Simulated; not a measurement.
Ta₂Ni

Input

```
crystal:
  lattice:
    - [-3.108, 3.108, 2.436]
    - [3.108, -3.108, 2.436]
    - [3.108, 3.108, -2.436]
  atoms:
    - { symbol: Ta, position: [0.158, 0.658, 0.816] }
    - { symbol: Ta, position: [0.658, 0.842, 0.5] }
    - { symbol: Ta, position: [0.842, 0.342, 0.184] }
    - { symbol: Ta, position: [0.342, 0.158, 0.5] }
    - { symbol: Ni, position: [0.75, 0.75, 0.0] }
    - { symbol: Ni, position: [0.25, 0.25, 0.0] }
basis:
  ecutwfc: 500
kpoints:
  mp_grid: { grid: [10, 10, 10] }
hamiltonian:
  xc: r2scan
scf:
  occupations: { method: gaussian, width: 0.1 }
output:
  forces: true
  stress: true
  eigenvalues: true
  write_density: true
  write_potential: true
  elf: true
  volumetric_format: npy
relax:
  adjacent_minimum: "off"
  f_tol: 0.005
  max_steps: 80
  cell: { stress_tol: 0.05 }
```

Command:

```sh
dft run input.yaml --threads 1 --pin off --max-ram 2560MiB --backend cpu --events-out ev --progress --plain --runs-dir out
```

Below, planes, directions and counts refer to the conventional cell (a = 6.19 Å, b = 6.19 Å, c = 4.84 Å, α = 90.00°, β = 90.00°, γ = 90.00°).

The fields are those of the run's last geometry, not of the input's.

Space group I4/mcm; computed without spin polarisation.

Computed with DFT r2SCAN, scalar-relativistic, plane waves, PAW.

> What will maps of the valence pseudo-density and electron localisation function show?

Ni–Ni (2.42 Å): ρ at the midpoint is about 0.39 e/Å³; the ELF is about 0.35 at the midpoint.

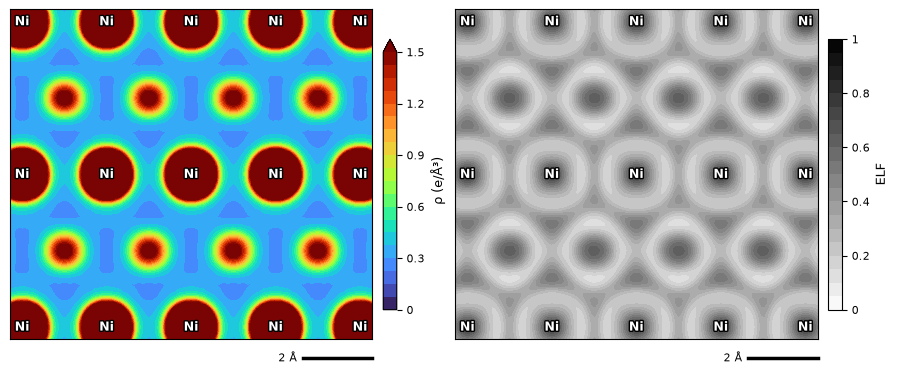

Computed valence pseudo-density and electron localisation function on the (110) plane of the conventional cell, in this order. Atoms just off the plane (Ta, 0.8 Å away) can leave unmarked features too.

Core electrons are frozen (PAW), and the valence fields are smoothed inside the atomic spheres.

Time and hardware: a run of the r2SCAN cell relaxation behind this (6 atoms in its input) took 9.2 min (wall time) on one thread of Arm Neoverse V2, with a peak memory of 0.96 GiB. The host was shared, so the time is rough. The program was a development build.
